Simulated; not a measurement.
System: Ga₂AsP, space group R3m (No. 160), 4 atoms in the primitive cell.

```cif
data_structure
_symmetry_space_group_name_H-M 'R3m:H'
_symmetry_Int_Tables_number 160
_cell_length_a 3.9302
_cell_length_b 3.9302
_cell_length_c 19.2518
_cell_angle_alpha 90.000
_cell_angle_beta 90.000
_cell_angle_gamma 120.000
_cell_volume 257.53
loop_
_atom_site_label
_atom_site_type_symbol
_atom_site_symmetry_multiplicity
_atom_site_Wyckoff_symbol
_atom_site_fract_x
_atom_site_fract_y
_atom_site_fract_z
_atom_site_occupancy
As1 As 3 a 0.66667 0.33333 0.20840 1
Ga1 Ga 3 a 0.33333 0.66667 0.16418 1
Ga2 Ga 3 a 0.00000 0.00000 0.00244 1
P1 P 3 a 0.33333 0.66667 0.04165 1
```

LDA, built-in PAW, no spin polarisation, no spin-orbit coupling, 8×8×8 k mesh, 420 eV cutoff, Fermi-Dirac smearing of 0.05 eV.

What does the calculation give for the electronic structure? The path is Γ–L–B1|B–Z–Γ–X|Q–F–P1–Z|L–P.

The bands leave a gap. The gap along this path is 0.80 eV and direct: both edges lie at Γ. Two bands meet at the valence-band top at Γ: it is doubly degenerate (spin aside). The next level lies only 0.10 eV lower. The top valence band spans 2.4 eV and the lowest conduction band 2.6 eV. The direct gaps are 0.80 eV at Γ, 2.72 eV at P and 1.79 eV at Z.

Spin-orbit coupling is left out, which matters for As. The PAW data sets were made with another functional. LDA, GGA and most meta-GGA functionals understate gaps. The cell comes from a database of computed structures, and whether it is the stable form of this composition wasn't checked. In reduced coordinates of the cell that was run, L is (0.5, 0, 0), B1 is (0.5, 0.188, −0.188), B is (0.812, 0.5, 0.188), Z is (0.5, 0.5, 0.5), X is (0.344, 0, −0.344), Q is (0.656, 0.344, 0), F is (0.5, 0.5, 0), P1 is (0.656, 0.656, 0.188) and P is (0.812, 0.344, 0.344).

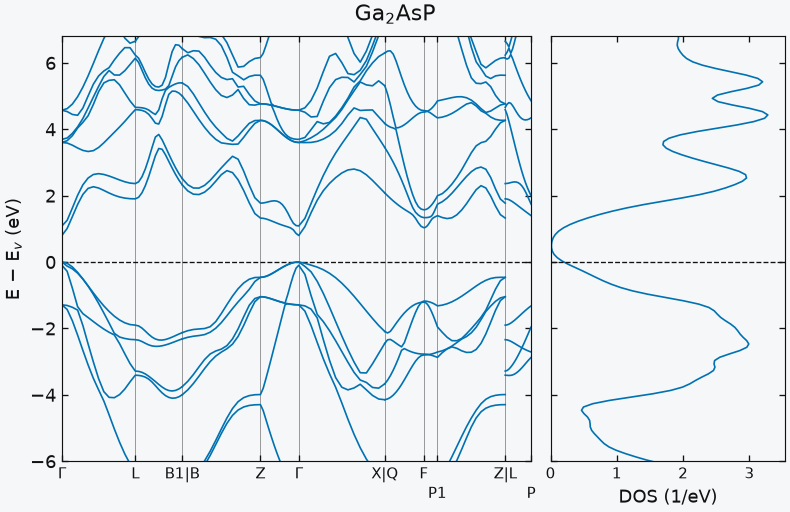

Band structure and density of states. Energies are counted from the top of the valence band. The DOS curve is built from the levels of the k mesh with Gaussians 0.55 eV wide, which also blur the band edges; ripples of that width can come from the mesh.

Time and hardware: a run of the LDA band structure behind this (4 atoms in its input) took 28 s of wall time on one thread of Intel Xeon at 2.3 GHz, with a peak memory of 0.47 GiB. Launch command: `dft run input.yaml --threads 1 --pin off --max-ram 3584MiB --backend cpu --events-out ev --progress --plain --runs-dir out`. The host was shared, so the time is rough. The program was a development build.
